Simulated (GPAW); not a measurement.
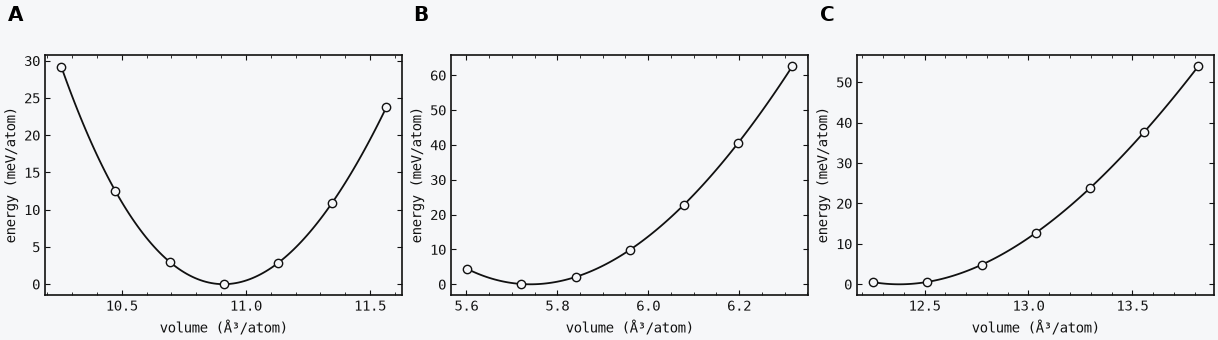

Each panel shows the energy against volume for one of these solids: AlGaN₂, P-4m2 (No. 115); BN, F-43m (No. 216); CdF₂, Fm-3m (No. 225).

How it was computed, with GPAW 26.7.0: PAW DFT in plane waves, on a grid or in atomic orbitals, no spin polarisation; energies at scaled volumes of the given cell, shape and fractions fixed, counted from the fit's minimum, third-order Birch-Murnaghan fit. Level: LDA.

Q: Match the panels to the solids.

A: A is AlGaN₂ (energy from −0.02 meV/atom to 29.20 meV/atom, V0 10.91 Å³/atom, B0 214 GPa); B is BN (energy from 0.11 meV/atom to 62.54 meV/atom, V0 5.741 Å³/atom, B0 403 GPa); C is CdF₂ (energy from 0.53 meV/atom to 53.90 meV/atom, V0 12.38 Å³/atom, B0 130 GPa).

For AlGaN₂, limits of the calculation: the atomic fractions, and in a volume scan the shape, are frozen while scaling, which makes layered, chain and framework solids too stiff.

Timing: 3 timed runs behind this (LDA equation of state; inputs of 2 to 4 atoms) took 53 s to 2.8 min of wall time each, on one thread of Arm Neoverse V2 or Intel Xeon 6975P-C (Granite Rapids). The hosts were shared with other jobs, which can slow a run.
